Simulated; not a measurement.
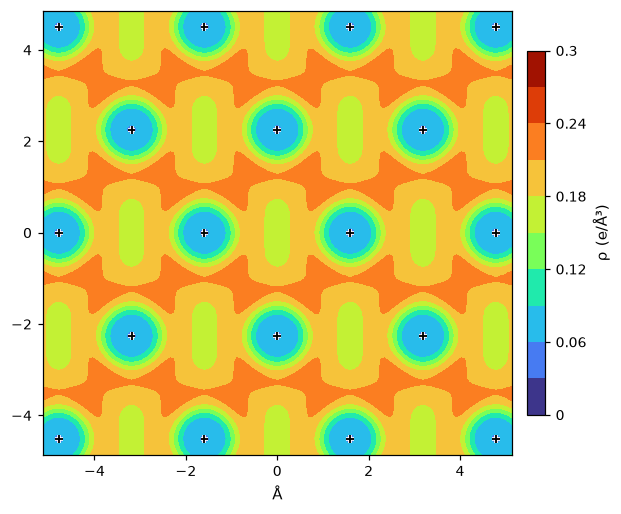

The valence pseudo-density on a plane through atoms (crosses mark nuclei in the plane).

The calculation used an electronic-structure code, DFT r2SCAN, scalar-relativistic, plane waves, PAW.

Candidates:
A. Al, a = 3.19 Å, b = 3.19 Å, c = 3.19 Å, α = 90.00°, β = 90.00°, γ = 90.00°. Space group Im-3m; a cell that goes back to a database of computed crystals (as listed there, or changed since), not necessarily the ambient phase.
B. Ta$_{2}$C, a = 3.11 Å, b = 3.11 Å, c = 9.89 Å, α = 89.10°, β = 88.20°, γ = 60.00°. Space group P-1; not relaxed (largest force 0.4 eV/Å).
C. Ir, a = 2.49 Å, b = 2.53 Å, c = 4.61 Å, α = 91.43°, β = 93.12°, γ = 116.77°. Space group P-1; a structure from a database of computed crystals, not necessarily the ambient phase; changed on purpose from its base cell (all atoms moved at random, sigma 0.15 A a component, cell strained at random, sigma 0.06); not relaxed (largest force 1.7 eV/Å); computed pressure about 59 GPa in this cell; computed without spin polarisation.

Q: Which system is this?

A: Candidate A: Al on the (11̄0) plane of the conventional cell, which holds Al. Al–Al (2.76 Å): ρ is about 0.21 e/Å³ halfway.

Cost: 3 timed runs behind this (r2SCAN single point; inputs of 2 to 6 atoms) needed 9.5 s to 4.7 min of wall time each, on 1 to 2 threads of Intel Xeon at 2.5 GHz (Skylake/Cascade Lake). The hosts were shared with other jobs. The program was a development build.
